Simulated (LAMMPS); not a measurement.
## Run report: RbBr, geometry relaxation

System: RbBr (Fm-3m, 2 atoms in the cell).
Method: classical potential ffield.eim (style eim) (LAMMPS 22 Jul 2025 update 4).

The structure derives from an entry of the Crystallography Open Database. The geometry comes from this level: r2SCAN.

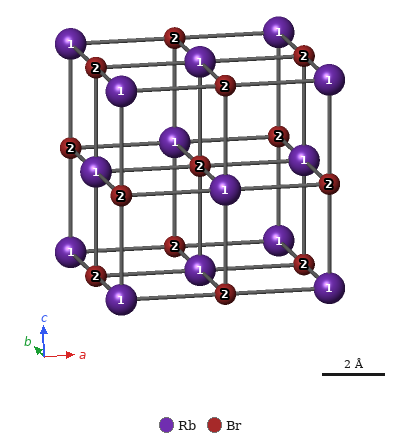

*The input geometry (ball-and-stick view of the cell 4 times as large as that of the calculation, set on its symmetry axes, seen slightly off an axis; atoms are numbered from 1 in the order of the input).*

Input:
```
units metal
boundary p p p
atom_style charge
read_data data.lmp
pair_style eim
pair_coeff * * Rb Br ffield.eim Rb Br
thermo_style custom step pe press pxx pyy pzz pyz pxz pxy vol fmax
thermo_modify format float %.8f
dump 1 all custom 10 dump.lmp id type x y z fx fy fz
dump_modify 1 sort id format float %.8f
thermo 10
fix 1 all box/relax tri 0.0 vmax 0.001
min_style cg
minimize 0.0 1.0e-6 400 4000
minimize 0.0 1.0e-6 400 4000
unfix 1
undump 1
write_dump all custom end.lmp id type x y z modify sort id format float %.8f
run 0
```

File data.lmp:
```
crystal

2 atoms
2 atom types

0.0 4.89435557 xlo xhi
0.0 4.23863625 ylo yhi
0.0 3.99622458 zlo zhi
2.44717778 2.44717778 1.41287875 xy xz yz

Masses

1 85.4678
2 79.9040

Atoms

1 1 0.0 4.89435556 5.65151501 3.99622458
2 2 0.0 4.89435557 2.82575750 1.99811229
```

Run on 1 thread of Arm Neoverse V1, 24 GiB of memory available, shared host.

Launched with:
```bash
lmp -in in.lmp -log none -nocite
```

What the program printed:
```
using 1 OpenMP thread(s) per MPI task
Reading data file ...
  triclinic box = (0 0 0) to (4.8943556 4.2386362 3.9962246) with tilt (2.4471778 2.4471778 1.4128787)
WARNING: Triclinic box skew is large. LAMMPS will run inefficiently. (src/src/domain.cpp:221)
  1 by 1 by 1 MPI processor grid
  reading atoms ...
  2 atoms
  read_data CPU = 0.000 seconds
Neighbor list info ...
  max neighbors/atom: 2000, page size: 100000
  master list distance cutoff = 11.282
  ghost atom cutoff = 11.282
  binsize = 5.641, bins = 2 2 1
  1 neighbor lists, perpetual/occasional/extra = 1 0 0
  (1) pair eim, perpetual
      attributes: half, newton on
      pair build: half/bin/atomonly/newton/tri
      stencil: half/bin/3d/tri
      bin: standard
Setting up cg style minimization ...
  Unit style    : metal
  Current step  : 0
WARNING: Energy due to 6 extra global DOFs will be included in minimizer energies
 (src/src/min.cpp:222)
Per MPI rank memory allocation (min/avg/max) = 4.486 | 4.486 | 4.486 Mbytes
   Step         PotEng         Press           Pxx            Pyy            Pzz            Pyz            Pxz            Pxy           Volume          Fmax
         0  -5.60934369 -30759.44807819 -30759.44954931 -30759.44691972 -30759.44776554 0.00126481 0.00016942 0.00023960 82.90324919 0.00000013
        10  -5.62832547 -77.83481854 -781.25222671 615.02693640 -67.27916530 455.13343955 -473.87941344 -366.59428612 80.98846129 0.00000004
        16  -5.62839219 78.54523027 35.49598210 126.00604342 74.13366529 53.97441894 -97.27129950 17.58652385 80.98234702 0.00000001
Loop time of 0.000729278 on 1 procs for 16 steps with 2 atoms

100.2% CPU use with 1 MPI tasks x 1 OpenMP threads

Minimization stats:
  Stopping criterion = linesearch alpha is zero
  Energy initial, next-to-last, final =
     -5.60934369088264  -5.62839219318704  -5.62839219318704
  Force two-norm initial, final = 2.7567689 0.010253764
  Force max component initial, final = 1.5916213 0.0064192741
  Final line search alpha, max atom move = 9.6812393e-05 6.2146529e-07
  Iterations, force evaluations = 16 39

MPI task timing breakdown:
Section |  min time  |  avg time  |  max time  |%varavg| %total
---------------------------------------------------------------
Pair    | 0.00030949 | 0.00030949 | 0.00030949 |   0.0 | 42.44
Neigh   | 0          | 0          | 0          |   0.0 |  0.00
Comm    | 7.9595e-05 | 7.9595e-05 | 7.9595e-05 |   0.0 | 10.91
Output  | 2.7897e-05 | 2.7897e-05 | 2.7897e-05 |   0.0 |  3.83
Modify  | 0          | 0          | 0          |   0.0 |  0.00
Other   |            | 0.0003123  |            |       | 42.82

Nlocal:              2 ave           2 max           2 min
Histogram: 1 0 0 0 0 0 0 0 0 0
Nghost:            557 ave         557 max         557 min
Histogram: 1 0 0 0 0 0 0 0 0 0
Neighs:            116 ave         116 max         116 min
Histogram: 1 0 0 0 0 0 0 0 0 0

Total # of neighbors = 116
Ave neighs/atom = 58
Neighbor list builds = 0
Dangerous builds = 0
Setting up cg style minimization ...
  Unit style    : metal
  Current step  : 16
WARNING: Energy due to 6 extra global DOFs will be included in minimizer energies
 (src/src/min.cpp:222)
Per MPI rank memory allocation (min/avg/max) = 5.738 | 5.738 | 5.738 Mbytes
   Step         PotEng         Press           Pxx            Pyy            Pzz            Pyz            Pxz            Pxy           Volume          Fmax
        16  -5.62839219 78.54523027 35.49598210 126.00604342 74.13366529 53.97441894 -97.27129950 17.58652385 80.98234702 0.00000001
        20  -5.62839295 15.72538529 25.48517570 7.24017589 14.45080427 -5.83470571 -14.49476834 1.21426937 80.98682749 0.00000001
        30  -5.62839298 -0.08620474 0.06393905 -0.23013141 -0.09242185 -0.06247684 -0.29747076 0.20581950 80.98789365 0.00000001
        40  -5.62839298 -0.00674399 -0.01286235 -0.00398201 -0.00338761 -0.01101560 0.01175029 0.00582507 80.98788845 0.00000009
        43  -5.62839298 -0.00115016 -0.00097896 -0.00092042 -0.00155111 -0.00013769 0.00067004 -0.00032337 80.98788808 0.00000016
Loop time of 0.00102052 on 1 procs for 27 steps with 2 atoms

98.7% CPU use with 1 MPI tasks x 1 OpenMP threads

Minimization stats:
  Stopping criterion = force tolerance
  Energy initial, next-to-last, final =
     -5.62839219318704   -5.6283929791958  -5.62839297919582
  Force two-norm initial, final = 0.010173805 2.7481717e-07
  Force max component initial, final = 0.0063690019 1.5999546e-07
  Final line search alpha, max atom move = 1 1.5999546e-07
  Iterations, force evaluations = 27 54

MPI task timing breakdown:
Section |  min time  |  avg time  |  max time  |%varavg| %total
---------------------------------------------------------------
Pair    | 0.00041031 | 0.00041031 | 0.00041031 |   0.0 | 40.21
Neigh   | 0          | 0          | 0          |   0.0 |  0.00
Comm    | 0.00010832 | 0.00010832 | 0.00010832 |   0.0 | 10.61
Output  | 7.3641e-05 | 7.3641e-05 | 7.3641e-05 |   0.0 |  7.22
Modify  | 0          | 0          | 0          |   0.0 |  0.00
Other   |            | 0.0004283  |            |       | 41.96

Nlocal:              2 ave           2 max           2 min
Histogram: 1 0 0 0 0 0 0 0 0 0
Nghost:            557 ave         557 max         557 min
Histogram: 1 0 0 0 0 0 0 0 0 0
Neighs:            122 ave         122 max         122 min
Histogram: 1 0 0 0 0 0 0 0 0 0

Total # of neighbors = 122
Ave neighs/atom = 61
Neighbor list builds = 0
Dangerous builds = 0
WARNING: No fixes with time integration, atoms won't move
Setting up Verlet run ...
  Unit style    : metal
  Current step  : 43
  Time step     : 0.001
Per MPI rank memory allocation (min/avg/max) = 3.363 | 3.363 | 3.363 Mbytes
   Step         PotEng         Press           Pxx            Pyy            Pzz            Pyz            Pxz            Pxy           Volume          Fmax
        43  -5.62839298 -0.00115016 -0.00097896 -0.00092042 -0.00155111 -0.00013769 0.00067004 -0.00032337 80.98788808 0.00000016
Loop time of 1.433e-06 on 1 procs for 0 steps with 2 atoms

69.8% CPU use with 1 MPI tasks x 1 OpenMP threads

MPI task timing breakdown:
Section |  min time  |  avg time  |  max time  |%varavg| %total
---------------------------------------------------------------
Pair    | 0          | 0          | 0          |   0.0 |  0.00
Neigh   | 0          | 0          | 0          |   0.0 |  0.00
Comm    | 0          | 0          | 0          |   0.0 |  0.00
Output  | 0          | 0          | 0          |   0.0 |  0.00
Modify  | 0          | 0          | 0          |   0.0 |  0.00
Other   |            | 1.433e-06  |            |       |100.00

Nlocal:              2 ave           2 max           2 min
Histogram: 1 0 0 0 0 0 0 0 0 0
Nghost:            557 ave         557 max         557 min
Histogram: 1 0 0 0 0 0 0 0 0 0
Neighs:            122 ave         122 max         122 min
Histogram: 1 0 0 0 0 0 0 0 0 0

Total # of neighbors = 122
Ave neighs/atom = 61
Neighbor list builds = 0
Dangerous builds = 0
```

Trajectory as extended XYZ (Å, eV, eV/Å), 7 frames, from step=0 to step=43:
```
2
Lattice="4.8944 0.0000 0.0000 2.4472 4.2386 0.0000 2.4472 1.4129 3.9962" Properties=species:S:1:pos:R:3:forces:R:3 step=0 energy=-5.60934 pressure_GPa=-3.08
Rb    4.8944    0.0000    0.0000    0.0000   0.0000   0.0000
Br    4.8944    2.8258    1.9981    0.0000   0.0000   0.0000
2
Lattice="4.8606 0.0000 0.0000 2.4414 4.2020 0.0000 2.4419 1.4031 3.9653" Properties=species:S:1:pos:R:3:forces:R:3 step=10 energy=-5.62833 pressure_GPa=-0.01
Rb    4.8775    0.0183    0.0155    0.0000   0.0000   0.0000
Br    4.8888    2.8208    1.9981    0.0000   0.0000   0.0000
2
Lattice="4.8563 0.0000 0.0000 2.4295 4.2054 0.0000 2.4298 1.4018 3.9653" Properties=species:S:1:pos:R:3:forces:R:3 step=16 energy=-5.62839 pressure_GPa=0.01
Rb    4.8753    0.0166    0.0155    0.0000   0.0000   0.0000
Br    4.8769    2.8202    1.9981    0.0000   0.0000   0.0000
2
Lattice="4.8562 0.0000 0.0000 2.4284 4.2058 0.0000 2.4284 1.4018 3.9652" Properties=species:S:1:pos:R:3:forces:R:3 step=20 energy=-5.62839 pressure_GPa=0.00
Rb    7.3037    1.4183    3.9807    0.0000   0.0000   0.0000
Br    4.8756    2.8202    1.9981    0.0000   0.0000   0.0000
2
Lattice="4.8564 0.0000 0.0000 2.4282 4.2057 0.0000 2.4282 1.4019 3.9652" Properties=species:S:1:pos:R:3:forces:R:3 step=30 energy=-5.62839 pressure_GPa=-0.00
Rb    7.3035    1.4184    3.9807    0.0000   0.0000   0.0000
Br    4.8754    2.8203    1.9981    0.0000   0.0000   0.0000
2
Lattice="4.8564 0.0000 0.0000 2.4282 4.2057 0.0000 2.4282 1.4019 3.9652" Properties=species:S:1:pos:R:3:forces:R:3 step=40 energy=-5.62839 pressure_GPa=-0.00
Rb    7.3035    1.4184    3.9807    0.0000   0.0000   0.0000
Br    4.8754    2.8203    1.9981    0.0000   0.0000   0.0000
2
Lattice="4.8564 0.0000 0.0000 2.4282 4.2057 0.0000 2.4282 1.4019 3.9652" Properties=species:S:1:pos:R:3:forces:R:3 step=43 energy=-5.62839 pressure_GPa=-0.00
Rb    7.3035    1.4184    3.9807    0.0000   0.0000   0.0000
Br    4.8754    2.8203    1.9981    0.0000   0.0000   0.0000
```

Key numbers:

| quantity | value |
| --- | --- |
| outcome | converged |
| space group (tolerance 0.01 Å) | Fm-3m (225) |
| potential energy | −5.6284 eV |
| pressure | 0.00 GPa |
| final volume | 80.99 Å³ |
| final cell | a = 4.856 Å, b = 4.856 Å, c = 4.856 Å, α = 60.00°, β = 60.00°, γ = 60.00° |
| peak memory | 0.035 GiB |

Cost: the LAMMPS run behind this (2 atoms in its input) took 0.13 s on one thread of Arm Neoverse V1. The machine was shared with other jobs.
